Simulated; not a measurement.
# Geometry relaxation, with input and output: Rh (part 1 of 3)

System: Rh (P6₃/mmc, 2 atoms in the cell).
Method: DFT, PBE, plane waves, PAW, no spin polarisation.

The structure derives from a Materials Project entry. Some settings of this run were made unusual or wrong on purpose. Figures and captions count atoms from 1; the log counts them from 0 in places.

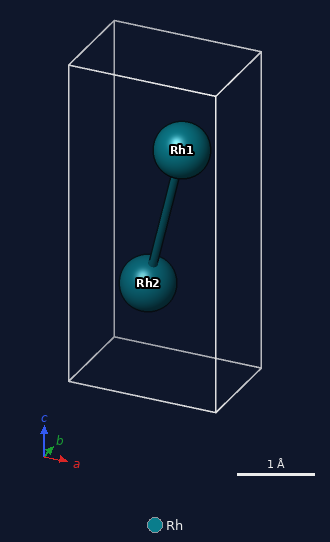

The starting structure (ball-and-stick view of the cell of the calculation, seen slightly off an axis; atoms are numbered from 1 in the order of the input). Near neighbours in the crystal (not all of them lie inside the picture): Rh has 12 Rh at 2.62 to 2.64 Å.

**What the run reported**

- outcome: converged
- space group (tolerance 0.01 Å): P6₃/mmc (194)
- electrons treated: 34
- free energy: −12813.7889 eV
- Fermi energy: 23.930 eV
- gap on the k-point mesh: 1.34 eV
- pressure: −1.98 GPa
- final volume: 25.66 Å³
- largest force (length of the vector) at the end: under 0.001 eV/Å
- final cell: a = 3.207 Å, b = 3.207 Å, c = 2.880 Å, α = 90.00°, β = 90.00°, γ = 120.00°
- hardware: 1 thread of Intel Xeon @ 2.50GHz (Skylake/Cascade Lake), 192 GiB of memory available, shared host
- wall time: 4.6 s
- peak memory: 0.32 GiB

**What went wrong**

A setting was made wrong on purpose: one k-point for a small cell (`kpoints.mp_grid.grid`). One point cannot sample the zone of a small cell. The program still converged; that alone doesn't make its numbers results for the intended system.

**The input**
```yaml
crystal:
  lattice:
    - [2.6389166591, 0.0, 0.0]
    - [-1.3194583295, 2.2853688652, 0.0]
    - [0.0, 0.0, 4.2541211592]
  atoms:
    - { symbol: Rh, position: [0.6666666667, 0.3333333333, 0.75] }
    - { symbol: Rh, position: [0.3333333333, 0.6666666667, 0.25] }
basis:
  ecutwfc: 420
kpoints:
  mp_grid: { grid: [1, 1, 1] }
hamiltonian:
  xc: pbe
scf:
  occupations: { method: gaussian, width: 0.1 }
  max_iter: 50
output:
  forces: true
  eigenvalues: true
  stress: true
relax:
  adjacent_minimum: "off"
  f_tol: 0.01
  max_steps: 30
  cell: { stress_tol: 0.1, fix: [volume] }
```

Run as:
```bash
dft run input.yaml --threads 1 --pin off --max-ram 2560MiB --backend cpu --events-out ev --progress --plain --runs-dir out
```

**Log**
```
The last accepted step is kept in [file] (removed where the run ends without a failure and the disk answers)
Engine: dft, x86_64-unknown-linux-gnu
Pseudopotentials: kind: paw
Pseudopotential: Rh, paw, valence charge 17, recommended cutoff 420 eV (normal), Rh.paw
Functional definition: PBE
  parameter kappa = 0.804
  parameter beta = 0.06672455060314922
  exchange = pbe_x(kappa = kappa, mu = beta*pi^2/3)
  correlation = pbe_c(beta = beta)
Crystal: 2 atoms, lattice volume = 25.656 Å³
Basis set: ecut = 420 eV, 525 PW (Γ), exchange–correlation on 36×36×60 points (8 copies of the dense FFT grid, shifted against one another)
Bands: 21, of which v1, the nominal top of the filled ones, is band 17 counted from 1 (16 counted from 0)
Symmetry: 24 space group operations
Space group: P63/mmc (ITA 194), of the structure as read, at distance tolerance 2.9e-5 Å
k-points: 1
Non-local potential: Rh, projectors of the file, l = 0: 3, l = 1: 2, l = 2: 2, l = 3: 1
PAW form: soft (Blöchl's): semilocal exchange-correlation on the pseudo side does not see the compensation charge
PAW one-centre angular grid: Rh, 590 points (default); XC on 64 Gauss nodes
Initial density: superposition of atomic densities (neutral atoms: chi_scale 0, normalization atom), corrected by the library's trained network
Initial wavefunctions: pseudopotential atomic-orbital guess
Functional: x = pbe(κ = 0.804, μ = 0.2195149727645171), c = pbe(β = 0.06672455060314922)
SCF iter   1: F=—  HF=-12810.253822 eV  |F-HF|=—  |Δ(HF+E_count)|=         —  Δρ=1.84e-1  dr2=3.97e0  ethr=1.77e-3  ⟨swp⟩=5.0  Hψ=85  notcnv=0
preconditioner: auto → none  [insulator: Δε(μ)=2.307 eV  Ē_g=6.548 eV  σ=0.100 eV  W_gap=1.00  n_scr=8 (ndim 8)  ℏωp=31.1 eV  f_vac=0.000  D(μ)=0.00/eV (n_scr^D=0)  ε∞_Penn≈23.6]
SCF iter   2: F=—  HF=-12808.905659 eV  |F-HF|=—  |Δ(HF+E_count)|=    1.35e0  Δρ=7.50e-2  dr2=5.61e-1  ethr=1.77e-3  ⟨swp⟩=2.0  Hψ=48  notcnv=0
SCF iter   3: F=—  HF=-12808.755630 eV  |F-HF|=—  |Δ(HF+E_count)|=   1.50e-1  Δρ=1.29e-2  dr2=1.93e-2  ethr=1.65e-3  ⟨swp⟩=2.0  Hψ=34  notcnv=0
SCF iter   4: F=—  HF=-12808.751460 eV  |F-HF|=—  |Δ(HF+E_count)|=   4.17e-3  Δρ=3.74e-3  dr2=8.44e-4  ethr=5.68e-5  ⟨swp⟩=2.0  Hψ=46  notcnv=0
SCF iter   5: F=—  HF=-12808.751838 eV  |F-HF|=—  |Δ(HF+E_count)|=   3.78e-4  Δρ=2.42e-4  dr2=4.42e-6  ethr=2.48e-6  ⟨swp⟩=3.0  Hψ=40  notcnv=0
SCF iter   6: F=—  HF=-12808.751807 eV  |F-HF|=—  |Δ(HF+E_count)|=   3.11e-5  Δρ=2.71e-5  dr2=5.08e-8  ethr=2.94e-10  ⟨swp⟩=4.0  Hψ=93  notcnv=0
SCF iter   7: F=-12808.751807 eV  HF=-12808.751807 eV  |F-HF|=2.07e-10  |Δ(HF+E_count)|=   7.35e-8  Δρ=1.57e-6  dr2=1.59e-10  ethr=1.49e-10  ⟨swp⟩=2.0  Hψ=66  notcnv=0
SCF 1 converged in 7 iterations: F = -12808.751807 eV  dr2 = 1.59e-10
  greatest PAW one-centre occupation: 1.004 electrons in one spin orbital (limit 2), on the Rh atom at site 0 (counted from 0), in its partial waves of l = 1
relax step   1: F+E_penalty+E_count = -12808.75180736 eV  Δ(F+E_penalty+E_count) = +0.000e0 eV  max|allowed force component| = 1.723e-25 eV/Å  Δτ_max = 0.0000 Å  P = +48.047 GPa  Ω = 25.656 Å³  fix = [volume]  reactions: volume +48.047 GPa  (7 SCF iters, dr2 threshold 1.00e-7 eV, accepted)
Basis set: ecut = 420 eV, 499 PW (Γ), exchange–correlation on 36×36×60 points (8 copies of the dense FFT grid, shifted against one another)
Initial density: handed on by an earlier stage of this run
Initial wavefunctions: those handed on with the density
iter 1 solved again at ethr=4.78e-5 eV; its pass at ethr=3.10e-3 eV (dr2=1.62e-2 eV) is discarded
SCF iter   1: F=—  HF=-12810.017340 eV  |F-HF|=—  |Δ(HF+E_count)|=         —  Δρ=1.53e-2  dr2=1.65e-2  ethr=4.78e-5  ⟨swp⟩=1.0  Hψ=130  notcnv=0
preconditioner: auto → none  [insulator: Δε(μ)=1.910 eV  Ē_g=6.657 eV  σ=0.100 eV  W_gap=1.00  n_scr=8 (ndim 8)  ℏωp=31.1 eV  f_vac=0.000  D(μ)=0.00/eV (n_scr^D=0)  ε∞_Penn≈22.8]
SCF iter   2: F=—  HF=-12810.021262 eV  |F-HF|=—  |Δ(HF+E_count)|=   3.92e-3  Δρ=7.23e-3  dr2=3.41e-3  ethr=4.78e-5  ⟨swp⟩=1.0  Hψ=21  notcnv=0
SCF iter   3: F=—  HF=-12810.023411 eV  |F-HF|=—  |Δ(HF+E_count)|=   2.15e-3  Δρ=1.25e-3  dr2=2.38e-4  ethr=1.00e-5  ⟨swp⟩=3.0  Hψ=43  notcnv=0
SCF iter   4: F=—  HF=-12810.023340 eV  |F-HF|=—  |Δ(HF+E_count)|=   7.15e-5  Δρ=2.80e-4  dr2=3.40e-6  ethr=7.00e-7  ⟨swp⟩=2.0  Hψ=34  notcnv=0
SCF iter   5: F=—  HF=-12810.023329 eV  |F-HF|=—  |Δ(HF+E_count)|=   1.05e-5  Δρ=5.46e-5  dr2=2.84e-7  ethr=1.00e-8  ⟨swp⟩=3.0  Hψ=40  notcnv=0
SCF iter   6: F=-12810.023329 eV  HF=-12810.023329 eV  |F-HF|=4.73e-11  |Δ(HF+E_count)|=   7.37e-8  Δρ=2.00e-6  dr2=4.58e-10  ethr=5.88e-10  ⟨swp⟩=5.0  Hψ=84  notcnv=0
SCF 2 converged in 6 iterations: F = -12810.023329 eV  dr2 = 4.58e-10
  greatest PAW one-centre occupation: 1.002 electrons in one spin orbital (limit 2), on the Rh atom at site 0 (counted from 0), in its partial waves of l = 1
relax step   2: F+E_penalty+E_count = -12810.02332940 eV  Δ(F+E_penalty+E_count) = -1.272e0 eV  max|allowed force component| = 2.757e-25 eV/Å  Δτ_max = 0.0000 Å  P = +27.812 GPa  Ω = 25.656 Å³  energy of the carried Pulay correction = +1.688e-3 eV  fix = [volume]  reactions: volume +27.812 GPa  (6 SCF iters, dr2 threshold 2.00e-7 eV, accepted)
Basis set: ecut = 420 eV, 493 PW (Γ), exchange–correlation on 36×36×60 points (8 copies of the dense FFT grid, shifted against one another)
iter 1 solved again at ethr=4.67e-5 eV; its pass at ethr=3.10e-3 eV (dr2=1.59e-2 eV) is discarded
SCF iter   1: F=—  HF=-12811.078802 eV  |F-HF|=—  |Δ(HF+E_count)|=         —  Δρ=1.64e-2  dr2=1.64e-2  ethr=4.67e-5  ⟨swp⟩=2.0  Hψ=125  notcnv=0
preconditioner: auto → none  [insulator: Δε(μ)=1.989 eV  Ē_g=7.382 eV  σ=0.100 eV  W_gap=1.00  n_scr=8 (ndim 8)  ℏωp=31.1 eV  f_vac=0.000  D(μ)=0.00/eV (n_scr^D=0)  ε∞_Penn≈18.8]
SCF iter   2: F=—  HF=-12811.083446 eV  |F-HF|=—  |Δ(HF+E_count)|=   4.64e-3  Δρ=7.74e-3  dr2=3.46e-3  ethr=4.67e-5  ⟨swp⟩=2.0  Hψ=38  notcnv=0
SCF iter   3: F=—  HF=-12811.085887 eV  |F-HF|=—  |Δ(HF+E_count)|=   2.44e-3  Δρ=1.31e-3  dr2=2.39e-4  ethr=1.02e-5  ⟨swp⟩=2.0  Hψ=28  notcnv=0
SCF iter   4: F=—  HF=-12811.085829 eV  |F-HF|=—  |Δ(HF+E_count)|=   5.79e-5  Δρ=3.33e-4  dr2=5.32e-6  ethr=7.02e-7  ⟨swp⟩=2.0  Hψ=34  notcnv=0
SCF iter   5: F=—  HF=-12811.085823 eV  |F-HF|=—  |Δ(HF+E_count)|=   5.48e-6  Δρ=3.51e-5  dr2=6.86e-8  ethr=1.56e-8  ⟨swp⟩=3.0  Hψ=39  notcnv=0
SCF iter   6: F=-12811.085823 eV  HF=-12811.085823 eV  |F-HF|=4.91e-11  |Δ(HF+E_count)|=   3.49e-9  Δρ=1.49e-6  dr2=1.82e-10  ethr=2.02e-10  ⟨swp⟩=2.0  Hψ=67  notcnv=0
SCF 3 converged in 6 iterations: F = -12811.085823 eV  dr2 = 1.82e-10
  greatest PAW one-centre occupation: 1.001 electrons in one spin orbital (limit 2), on the Rh atom at site 1 (counted from 0), in its partial waves of l = 1
relax step   3: F+E_penalty+E_count = -12811.08582332 eV  Δ(F+E_penalty+E_count) = -1.062e0 eV  max|allowed force component| = 9.650e-25 eV/Å  Δτ_max = 0.0000 Å  P = +12.467 GPa  Ω = 25.656 Å³  energy of the carried Pulay correction = +3.340e-3 eV  fix = [volume]  reactions: volume +12.467 GPa  (6 SCF iters, dr2 threshold 2.00e-7 eV, accepted)
iter 1 solved again at ethr=4.71e-5 eV; its pass at ethr=3.10e-3 eV (dr2=1.60e-2 eV) is discarded
SCF iter   1: F=—  HF=-12811.942331 eV  |F-HF|=—  |Δ(HF+E_count)|=         —  Δρ=1.77e-2  dr2=1.62e-2  ethr=4.71e-5  ⟨swp⟩=1.0  Hψ=130  notcnv=0
preconditioner: auto → none  [insulator: Δε(μ)=1.658 eV  Ē_g=8.159 eV  σ=0.100 eV  W_gap=1.00  n_scr=8 (ndim 8)  ℏωp=31.1 eV  f_vac=0.000  D(μ)=0.00/eV (n_scr^D=0)  ε∞_Penn≈15.5]
SCF iter   2: F=—  HF=-12811.947822 eV  |F-HF|=—  |Δ(HF+E_count)|=   5.49e-3  Δρ=8.32e-3  dr2=3.47e-3  ethr=4.71e-5  ⟨swp⟩=3.0  Hψ=39  notcnv=0
SCF iter   3: F=—  HF=-12811.950662 eV  |F-HF|=—  |Δ(HF+E_count)|=   2.84e-3  Δρ=1.51e-3  dr2=3.10e-4  ethr=1.02e-5  ⟨swp⟩=2.0  Hψ=35  notcnv=0
SCF iter   4: F=—  HF=-12811.950592 eV  |F-HF|=—  |Δ(HF+E_count)|=   7.00e-5  Δρ=3.62e-4  dr2=5.95e-6  ethr=9.11e-7  ⟨swp⟩=2.0  Hψ=34  notcnv=0
SCF iter   5: F=—  HF=-12811.950587 eV  |F-HF|=—  |Δ(HF+E_count)|=   5.63e-6  Δρ=4.01e-5  dr2=8.99e-8  ethr=1.75e-8  ⟨swp⟩=3.0  Hψ=38  notcnv=0
SCF iter   6: F=-12811.950587 eV  HF=-12811.950587 eV  |F-HF|=1.66e-10  |Δ(HF+E_count)|=   1.14e-8  Δρ=1.30e-6  dr2=1.37e-10  ethr=2.64e-10  ⟨swp⟩=3.0  Hψ=72  notcnv=0
SCF 4 converged in 6 iterations: F = -12811.950587 eV  dr2 = 1.37e-10
  greatest PAW one-centre occupation: 1.000 electrons in one spin orbital (limit 2), on the Rh atom at site 0 (counted from 0), in its partial waves of l = 1
relax step   4: F+E_penalty+E_count = -12811.95058661 eV  Δ(F+E_penalty+E_count) = -8.648e-1 eV  max|allowed force component| = 1.034e-25 eV/Å  Δτ_max = 0.0000 Å  P = +1.496 GPa  Ω = 25.656 Å³  energy of the carried Pulay correction = +4.963e-3 eV  fix = [volume]  reactions: volume +1.496 GPa  (6 SCF iters, dr2 threshold 2.00e-7 eV, accepted)
Basis set: ecut = 420 eV, 515 PW (Γ), exchange–correlation on 36×36×60 points (8 copies of the dense FFT grid, shifted against one another)
iter 1 solved again at ethr=5.04e-5 eV; its pass at ethr=3.10e-3 eV (dr2=1.72e-2 eV) is discarded
SCF iter   1: F=—  HF=-12812.629482 eV  |F-HF|=—  |Δ(HF+E_count)|=         —  Δρ=1.94e-2  dr2=1.73e-2  ethr=5.04e-5  ⟨swp⟩=1.0  Hψ=130  notcnv=0
preconditioner: auto → none  [insulator: Δε(μ)=1.182 eV  Ē_g=8.986 eV  σ=0.100 eV  W_gap=1.00  n_scr=8 (ndim 8)  ℏωp=31.1 eV  f_vac=0.000  D(μ)=0.00/eV (n_scr^D=0)  ε∞_Penn≈13.0]
SCF iter   2: F=—  HF=-12812.635268 eV  |F-HF|=—  |Δ(HF+E_count)|=   5.79e-3  Δρ=9.02e-3  dr2=3.70e-3  ethr=5.04e-5  ⟨swp⟩=3.0  Hψ=39  notcnv=0
SCF iter   3: F=—  HF=-12812.638369 eV  |F-HF|=—  |Δ(HF+E_count)|=   3.10e-3  Δρ=1.50e-3  dr2=3.00e-4  ethr=1.09e-5  ⟨swp⟩=2.0  Hψ=38  notcnv=0
SCF iter   4: F=—  HF=-12812.638314 eV  |F-HF|=—  |Δ(HF+E_count)|=   5.45e-5  Δρ=3.99e-4  dr2=8.63e-6  ethr=8.83e-7  ⟨swp⟩=2.0  Hψ=34  notcnv=0
SCF iter   5: F=—  HF=-12812.638339 eV  |F-HF|=—  |Δ(HF+E_count)|=   2.52e-5  Δρ=5.08e-5  dr2=1.58e-7  ethr=2.54e-8  ⟨swp⟩=3.0  Hψ=42  notcnv=0
SCF iter   6: F=-12812.638339 eV  HF=-12812.638339 eV  |F-HF|=1.98e-10  |Δ(HF+E_count)|=   2.07e-8  Δρ=1.65e-6  dr2=1.68e-10  ethr=4.64e-10  ⟨swp⟩=2.0  Hψ=72  notcnv=0
SCF 5 converged in 6 iterations: F = -12812.638339 eV  dr2 = 1.68e-10
  greatest PAW one-centre occupation: 1.000 electrons in one spin orbital (limit 2), on the Rh atom at site 1 (counted from 0), in its partial waves of l = 0
relax step   5: F+E_penalty+E_count = -12812.63833933 eV  Δ(F+E_penalty+E_count) = -6.878e-1 eV  max|allowed force component| = 6.617e-24 eV/Å  Δτ_max = 0.0000 Å  P = -5.820 GPa  Ω = 25.656 Å³  energy of the carried Pulay correction = +6.565e-3 eV  fix = [volume]  reactions: volume -5.820 GPa  (6 SCF iters, dr2 threshold 2.00e-7 eV, accepted)
Basis set: ecut = 420 eV, 503 PW (Γ), exchange–correlation on 36×36×60 points (8 copies of the dense FFT grid, shifted against one another)
iter 1 solved again at ethr=5.99e-5 eV; its pass at ethr=3.10e-3 eV (dr2=2.04e-2 eV) is discarded
SCF iter   1: F=—  HF=-12813.161320 eV  |F-HF|=—  |Δ(HF+E_count)|=         —  Δρ=2.14e-2  dr2=2.05e-2  ethr=5.99e-5  ⟨swp⟩=1.0  Hψ=131  notcnv=0
preconditioner: auto → none  [insulator: Δε(μ)=0.900 eV  Ē_g=9.636 eV  σ=0.100 eV  W_gap=1.00  n_scr=8 (ndim 8)  ℏωp=31.1 eV  f_vac=0.000  D(μ)=0.00/eV (n_scr^D=0)  ε∞_Penn≈11.4]
SCF iter   2: F=—  HF=-12813.166426 eV  |F-HF|=—  |Δ(HF+E_count)|=   5.11e-3  Δρ=9.85e-3  dr2=4.26e-3  ethr=5.99e-5  ⟨swp⟩=2.0  Hψ=37  notcnv=0
SCF iter   3: F=—  HF=-12813.169519 eV  |F-HF|=—  |Δ(HF+E_count)|=   3.09e-3  Δρ=1.37e-3  dr2=2.26e-4  ethr=1.25e-5  ⟨swp⟩=2.0  Hψ=37  notcnv=0
SCF iter   4: F=—  HF=-12813.169498 eV  |F-HF|=—  |Δ(HF+E_count)|=   2.14e-5  Δρ=4.30e-4  dr2=1.42e-5  ethr=6.65e-7  ⟨swp⟩=2.0  Hψ=37  notcnv=0
SCF iter   5: F=—  HF=-12813.169510 eV  |F-HF|=—  |Δ(HF+E_count)|=   1.24e-5  Δρ=8.55e-5  dr2=5.43e-7  ethr=4.18e-8  ⟨swp⟩=2.0  Hψ=28  notcnv=0
SCF iter   6: F=-12813.169510 eV  HF=-12813.169510 eV  |F-HF|=3.22e-10  |Δ(HF+E_count)|=   4.25e-8  Δρ=5.89e-6  dr2=3.16e-9  ethr=5.88e-10  ⟨swp⟩=5.0  Hψ=84  notcnv=0
SCF 6 converged in 6 iterations: F = -12813.169510 eV  dr2 = 3.16e-9
```
